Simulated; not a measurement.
# LiPd (P-6m2): further runs

One crystal, LiPd, is run at these levels: PBE; tasks: single point.

Everything below comes from runs of the program. Logs are shortened: lines on timing, memory, paths and dates and some standing lists are left out, and cuts for length are marked.

## 1. Starting point

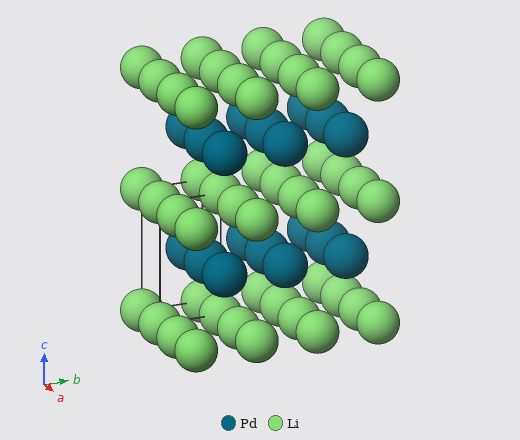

The structure, seen slightly off an axis (palladium blue, lithium green).

## 2. Single point, PBE, 12.88 Å³/atom (volume scaled by 0.94)

Input file input.yaml:

```yaml
crystal:
  lattice:
    - [2.7108086386, 0.0, 0.0]
    - [-1.3554043193, 2.3476291459, 0.0]
    - [0.0, 0.0, 4.0462783807]
  atoms:
    - { symbol: Pd, position: [0.3333333333, 0.6666666667, 0.5] }
    - { symbol: Li, position: [0.0, 0.0, 0.0] }
kpoints:
  mp_grid: { grid: [11, 11, 7] }
scf:
  occupations: { method: fermi_dirac, width: 0.05 }
hamiltonian:
  xc: pbe
  pseudopotentials: { kind: all_electron, lapw: { basis_error: 0.0005 } }
output:
  forces: true
  stress: true
  eigenvalues: true
```

Potentials or basis: all-electron LAPW, scalar-relativistic.

Launch:

```sh
> dft run input.yaml --threads 1 --pin off --max-ram 2560MiB --backend cpu --events-out ev --progress --plain --runs-dir out
```

What it wrote:

```text
Warning: RAYON_NUM_THREADS=1 ignored (pool sized by the plan → 1); use --threads N
LAPW: plane waves up to 8.811 Å⁻¹, error target 5.0e-4 eV per atom; small_component_spin mean_spin; Li in spheres of 1.202 Å, 3 of its electrons in bands, Dirac shells []; Pd in spheres of 1.355 Å, 28 of its electrons in bands, Dirac shells [] (how accurate: hamiltonian.pseudopotentials.lapw.basis_error, Limitations)
Engine: dft, aarch64-unknown-linux-gnu
Pseudopotentials: kind: all_electron
Pseudopotential: Pd, LAPW, valence charge 28, lapw/all_electron/scalar/gaussian/Pd, Koelling and Harmon's equation, gaussian nucleus
Pseudopotential: Li, LAPW, valence charge 3, lapw/all_electron/scalar/gaussian/Li, Koelling and Harmon's equation, gaussian nucleus
Functional definition: PBE
  parameter kappa = 0.804
  parameter beta = 0.06672455060314922
  exchange = pbe_x(kappa = kappa, mu = beta*pi^2/3)
  correlation = pbe_c(beta = beta)
Crystal: 2 atoms, lattice volume = 25.750 Å³
Basis set: ecut = 295.81100761166635 eV, 299 PW (Γ), exchange–correlation at level 2
Bands: 20, of which v1, the nominal top of the filled ones, is band 16 counted from 1 (15 counted from 0)
Symmetry: 12 space group operations
Space group: P-6m2 (ITA 187), of the structure as read, at distance tolerance 3.0e-5 Å
k-points: 64 of 847 (time reversal used)
Non-local potential: Pd, projectors of the file, none
Non-local potential: Li, projectors of the file, none
Initial density: superposition of atomic densities (chi_scale 0.1, normalization cell, long waves kept (reshape's long-wave potential 0.00 eV rms))
Initial wavefunctions: plane waves of lowest kinetic energy (no species holds an atomic orbital)
Functional: x = pbe(κ = 0.804, μ = 0.2195149727645171), c = pbe(β = 0.06672455060314922)
iter 1 solved again at ethr=1.64e-2 eV; its pass at ethr=1.00e-1 eV (dr2=5.07e0 eV) is discarded
SCF iter   1: F=—  HF=-137514.805722 eV  |F-HF|=—  |Δ(HF+E_count)|=         —  Δρ=9.32e-2  dr2=5.07e0  ethr=1.64e-2  ⟨swp⟩=2.0  Hψ=8143  notcnv=0
preconditioner: auto → none  [insulator: Δε(μ)=0.126 eV  Ē_g=9.505 eV  σ=0.050 eV  W_gap=0.54  n_scr=8 (ndim 8)  ℏωp=24.3 eV  f_vac=0.000  D(μ)=0.38/eV (n_scr^D=2)  ε∞_Penn≈7.5]
SCF iter   2: F=—  HF=-137517.599090 eV  |F-HF|=—  |Δ(HF+E_count)|=    2.79e0  Δρ=8.56e-2  dr2=5.22e0  ethr=1.64e-2  ⟨swp⟩=3.2  Hψ=3763  notcnv=0
SCF iter   3: F=—  HF=-137512.447406 eV  |F-HF|=—  |Δ(HF+E_count)|=    5.15e0  Δρ=2.56e-2  dr2=5.81e-1  ethr=1.64e-2  ⟨swp⟩=3.0  Hψ=3582  notcnv=0
iter 4 solved again at ethr=2.75e-5 eV; its pass at ethr=1.87e-3 eV (dr2=8.54e-3 eV) is discarded
SCF iter   4: F=—  HF=-137512.189330 eV  |F-HF|=—  |Δ(HF+E_count)|=         —  Δρ=5.58e-3  dr2=8.55e-3  ethr=2.75e-5  ⟨swp⟩=2.0  Hψ=6525  notcnv=0
the basis was enlarged: its passes take 611.1 KiB over the memory plan, 1 of 1 planned eigensolver slots
SCF iter   5: F=—  HF=-137512.186506 eV  |F-HF|=—  |Δ(HF+E_count)|=   2.82e-3  Δρ=2.26e-3  dr2=4.44e-3  ethr=2.75e-5  ⟨swp⟩=3.0  Hψ=3995  notcnv=0
SCF iter   6: F=—  HF=-137512.185637 eV  |F-HF|=—  |Δ(HF+E_count)|=   8.69e-4  Δρ=1.63e-3  dr2=1.84e-3  ethr=1.43e-5  ⟨swp⟩=2.0  Hψ=3499  notcnv=0
SCF iter   7: F=—  HF=-137512.185037 eV  |F-HF|=—  |Δ(HF+E_count)|=   6.00e-4  Δρ=7.66e-4  dr2=4.47e-4  ethr=5.94e-6  ⟨swp⟩=2.0  Hψ=3499  notcnv=0
SCF iter   8: F=—  HF=-137512.184882 eV  |F-HF|=—  |Δ(HF+E_count)|=   1.55e-4  Δρ=1.69e-4  dr2=2.27e-5  ethr=1.44e-6  ⟨swp⟩=2.0  Hψ=3499  notcnv=0
SCF iter   9: F=—  HF=-137512.184875 eV  |F-HF|=—  |Δ(HF+E_count)|=   7.55e-6  Δρ=2.34e-5  dr2=4.36e-7  ethr=7.32e-8  ⟨swp⟩=2.0  Hψ=3499  notcnv=0
SCF iter  10: F=-137512.184874 eV  HF=-137512.184874 eV  |F-HF|=5.82e-11  |Δ(HF+E_count)|=   1.57e-7  Δρ=5.33e-7  dr2=5.00e-11  ethr=1.41e-9  ⟨swp⟩=2.0  Hψ=3499  notcnv=0
SCF 1 converged in 10 iterations: F = -137512.184874 eV  dr2 = 5.00e-11
SCF converged after 10 iterations
Free energy (F): -137512.184874 eV
Harris-Foulkes:  -137512.184874 eV  (|F-HF|=5.82e-11)
Internal energy: -137512.178656 eV  (E = F + TS)
E sigma→0 (E₀):  -137512.181765 eV
Entropy (-TS):   -0.006218 eV (-3.109 meV/atom)
Fermi energy:    13.768548 eV
--- Per-component energies (eV) ---
  E_band       = -3406.009165
  E_kinetic    = 143504.735183
  E_xc         = -3975.463612
  E_electrostatic = -277041.450227  (all electrons and nuclei)
  E_smearing   = -0.006218  (= −TS)
  E_closure    = 0.000000  (closes the sum)
  E_atoms      = -137505.746714  (free atoms, spherical and without spin; not in F)
  Σ components = -137512.184874   (vs F -137512.184874, Δ=0.00e0)
  Basis errors (estimates in eV, not in F): energy 7.8e-5 per atom: plane waves 5.8e-5 (3.0e-5 summed), levels above the bands 3.6e-108, relativity 1.8e-8, radial functions 2.1e-5, core shells 8.8e-8; eigenvalues (radial functions only) 8.1e-7; not estimated: angular momenta, meshes, grids; target (lapw.basis_error) 5.0e-4; muffin-tin radii Li 1.202 Å, Pd 1.355 Å
--- Forces (eV/Å), atoms counted from 1 ---
  atom   1  Pd    -0.00000000     0.00000000     0.00000000
  atom   2  Li     0.00000000    -0.00000000    -0.00000000
  max |Σ_I F_I| component: 9.25e-18 eV/Å
--- Stress (GPa, compression-positive) ---
       10.581281       0.000000      -0.000000
        0.000000      10.581281       0.000000
       -0.000000       0.000000       6.864292
  P = ⅓ Tr σ = 9.3423 GPa (93.423 kbar)
--- Band table (eV; the first three rows and the last of 64) ---
  k-point 0: bands = ["-310.6538", "-310.6352", "-310.6352", "-310.6344", "-310.6344", "-70.4100", "-36.1230", "-35.9597", "-35.9597", "-31.7293", "7.6210", "9.6537", "11.0619", "11.0619", "12.7202", "12.7202", "15.0531", "22.0097", "30.8830", "30.8830"]
  k-point 1: bands = ["-310.6538", "-310.6352", "-310.6352", "-310.6344", "-310.6344", "-70.4099", "-36.1242", "-35.9597", "-35.9597", "-31.7278", "7.6929", "9.7559", "11.0649", "11.0649", "12.7090", "12.7090", "14.4619", "22.8365", "30.8923", "30.8923"]
  k-point 2: bands = ["-310.6538", "-310.6352", "-310.6352", "-310.6344", "-310.6344", "-70.4099", "-36.1270", "-35.9597", "-35.9597", "-31.7246", "7.8488", "10.1088", "11.0716", "11.0716", "12.6841", "12.6841", "13.2235", "24.7588", "30.8522", "30.8522"]
  k-point 63: bands = ["-310.6538", "-310.6352", "-310.6352", "-310.6344", "-310.6344", "-70.3599", "-36.2529", "-36.1815", "-36.0689", "-31.6751", "10.1284", "10.3753", "10.8407", "11.3220", "12.0458", "16.7386", "19.2047", "20.0389", "21.3364", "23.0883"]
```

Run time: 23 s. Hardware: 1 thread of Arm Neoverse V2, shared host; peak memory 0.37 GiB.

What came out:

```yaml
Free_energy: -137512.1849 eV
Pressure: 9.3 GPa
Band_gap_on_the_k_mesh: none (metal or under the smearing width)
```

## 3. Single point, PBE, 13.15 Å³/atom (volume scaled by 0.96)

Edit input.yaml of step 2 so:

```diff
@@ -2,5 +2,5 @@
   lattice:
-    - [2.7108086386, 0.0, 0.0]
-    - [-1.3554043193, 2.3476291459, 0.0]
-    - [0.0, 0.0, 4.0462783807]
+    - [2.7298994693, 0.0, 0.0]
+    - [-1.3649497347, 2.3641622902, 0.0]
+    - [0.0, 0.0, 4.0747742377]
   atoms:
```

Potentials or basis: all-electron LAPW, scalar-relativistic.

Launch:

```sh
> dft run input.yaml --threads 1 --pin off --max-ram 2560MiB --backend cpu --events-out ev --progress --plain --runs-dir out
```

Run time: 23 s. Hardware: 1 thread of Arm Neoverse V2, shared host; peak memory 0.37 GiB.

The run converged. Its results:

```
Free energy            : -137512.2124 eV
Pressure               : 6.8 GPa
Band gap on the k mesh : none (metal or under the smearing width)
```

## 4. Single point, PBE, 13.42 Å³/atom (volume scaled by 0.98)

Edit input.yaml of step 3 so:

```diff
@@ -2,5 +2,5 @@
   lattice:
-    - [2.7298994693, 0.0, 0.0]
-    - [-1.3649497347, 2.3641622902, 0.0]
-    - [0.0, 0.0, 4.0747742377]
+    - [2.7487269572, 0.0, 0.0]
+    - [-1.3743634786, 2.380467373, 0.0]
+    - [0.0, 0.0, 4.102877017]
   atoms:
```

Launch:

```sh
> dft run input.yaml --threads 1 --pin off --max-ram 2560MiB --backend cpu --events-out ev --progress --plain --runs-dir out
```

It took 23 s on 1 thread of Arm Neoverse V2, shared host; peak memory 0.37 GiB.

It converged, with:

```yaml
Free_energy: -137512.2318 eV
Pressure: 4.6 GPa
Band_gap_on_the_k_mesh: none (metal or under the smearing width)
```

## 5. Single point, PBE, 13.70 Å³/atom

Edit input.yaml of step 4 so:

```diff
@@ -2,5 +2,5 @@
   lattice:
-    - [2.7487269572, 0.0, 0.0]
-    - [-1.3743634786, 2.380467373, 0.0]
-    - [0.0, 0.0, 4.102877017]
+    - [2.7673, 0.0, 0.0]
+    - [-1.38365, 2.3965520999, 0.0]
+    - [0.0, 0.0, 4.1306]
   atoms:
```

Launch:

```sh
> dft run input.yaml --threads 1 --pin off --max-ram 2560MiB --backend cpu --events-out ev --progress --plain --runs-dir out
```

Run time: 23 s. Hardware: 1 thread of Arm Neoverse V2, shared host; peak memory 0.37 GiB.

Results (log left out):

```yaml
Free_energy: -137512.2440 eV
Pressure: 2.6 GPa
Band_gap_on_the_k_mesh: none (metal or under the smearing width)
```

## 6. Single point, PBE, 13.97 Å³/atom (volume scaled by 1.02)

Edit input.yaml of step 5 so:

```diff
@@ -2,5 +2,5 @@
   lattice:
-    - [2.7673, 0.0, 0.0]
-    - [-1.38365, 2.3965520999, 0.0]
-    - [0.0, 0.0, 4.1306]
+    - [2.7856270242, 0.0, 0.0]
+    - [-1.3928135121, 2.4124237684, 0.0]
+    - [0.0, 0.0, 4.1579557641]
   atoms:
```

Potentials or basis: all-electron LAPW, scalar-relativistic.

Launch:

```sh
> dft run input.yaml --threads 1 --pin off --max-ram 2560MiB --backend cpu --events-out ev --progress --plain --runs-dir out
```

It took 23 s on 1 thread of Arm Neoverse V2, shared host; peak memory 0.37 GiB.

Results (log left out):

```
Free energy            : -137512.2496 eV
Pressure               : 0.8 GPa
Band gap on the k mesh : none (metal or under the smearing width)
```

## 7. Single point, PBE, 14.24 Å³/atom (volume scaled by 1.04)

Edit input.yaml of step 6 so:

```diff
@@ -2,5 +2,5 @@
   lattice:
-    - [2.7856270242, 0.0, 0.0]
-    - [-1.3928135121, 2.4124237684, 0.0]
-    - [0.0, 0.0, 4.1579557641]
+    - [2.8037160182, 0.0, 0.0]
+    - [-1.4018580091, 2.4280892968, 0.0]
+    - [0.0, 0.0, 4.1849562334]
   atoms:
```

Launch:

```sh
> dft run input.yaml --threads 1 --pin off --max-ram 2560MiB --backend cpu --events-out ev --progress --plain --runs-dir out
```

Wall time 23 s (1 thread of Arm Neoverse V2, shared host); peak memory 0.37 GiB.

It converged, with:

* Free energy: -137512.2496 eV
* Pressure: -0.8 GPa
* Band gap on the k mesh: none (metal or under the smearing width)

## 8. Single point, PBE, 14.52 Å³/atom (volume scaled by 1.06)

Edit input.yaml of step 7 so:

```diff
@@ -2,5 +2,5 @@
   lattice:
-    - [2.8037160182, 0.0, 0.0]
-    - [-1.4018580091, 2.4280892968, 0.0]
-    - [0.0, 0.0, 4.1849562334]
+    - [2.8215745635, 0.0, 0.0]
+    - [-1.4107872817, 2.4435552507, 0.0]
+    - [0.0, 0.0, 4.2116127243]
   atoms:
```

Launch:

```sh
> dft run input.yaml --threads 1 --pin off --max-ram 2560MiB --backend cpu --events-out ev --progress --plain --runs-dir out
```

It took 23 s on 1 thread of Arm Neoverse V2, shared host; peak memory 0.37 GiB.

Results (log left out):

```yaml
Free_energy: -137512.2443 eV
Pressure: -2.2 GPa
Band_gap_on_the_k_mesh: none (metal or under the smearing width)
```

## 9. The reference run

An earlier run on the cell as given: functional PBE; potentials or basis all-electron LAPW, scalar-relativistic; cutoff 263 eV (chosen from the basis error); basis error allowed 0.001 eV/atom; k mesh 11 × 11 × 7; occupations fermi-dirac, width 0.05 eV; no spin polarisation.

- Pressure: 2.6 GPa
- Band gap on the k mesh: none (metal or under the smearing width)
